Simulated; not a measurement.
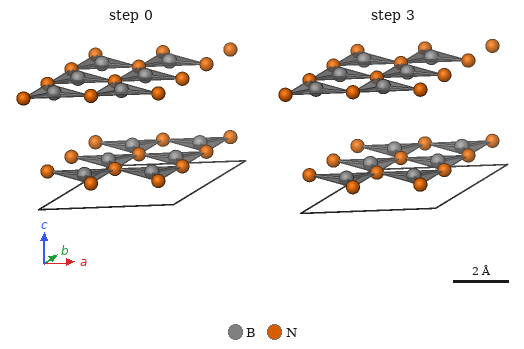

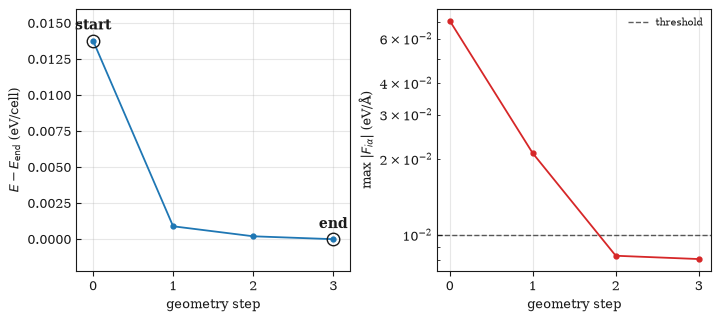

First and last geometry of a constrained relaxation of a slab of composition BN, with the history of the run. Style: polyhedral. Shown: the 2 × 3 repeat of the cell, outlined in the plane, without the vacuum, slightly off an axis.

Case: bilayer, upper layer turned by 180 degrees and shifted by (0.667, 0.667).

Theory: DFT PBE+D3(BJ), scalar-relativistic, plane waves, PAW. (plane-wave cutoff 420 eV; k-point mesh 10 × 10 × 1; occupations gaussian; smearing width 0.02 eV; no spin polarisation; atoms relaxed in a fixed cell; force threshold 0.01 eV/Å; at most 50 steps)

Question: Did the run converge, and what did it change?

Answer: It converged. The largest moves relative to the structure's centre, 0.14 Å, are those of B and N atoms. By element the largest moves are N 0.14 Å, B 0.14 Å. The cell doesn't change. Over 3 geometry steps the energy falls by 13.8 meV per cell of the calculation. Largest force component: 0.071 eV/Å at the start, 0.008 eV/Å at the end.

Run time: the PBE+D3(BJ) relaxation behind this (4 atoms in its input) took 37 s of wall time on one thread (processor not recorded). Command: `dft run input.yaml --threads 1 --pin off --max-ram 3072MiB --backend cpu --events-out ev --progress --plain --runs-dir out`. The program was a development build.
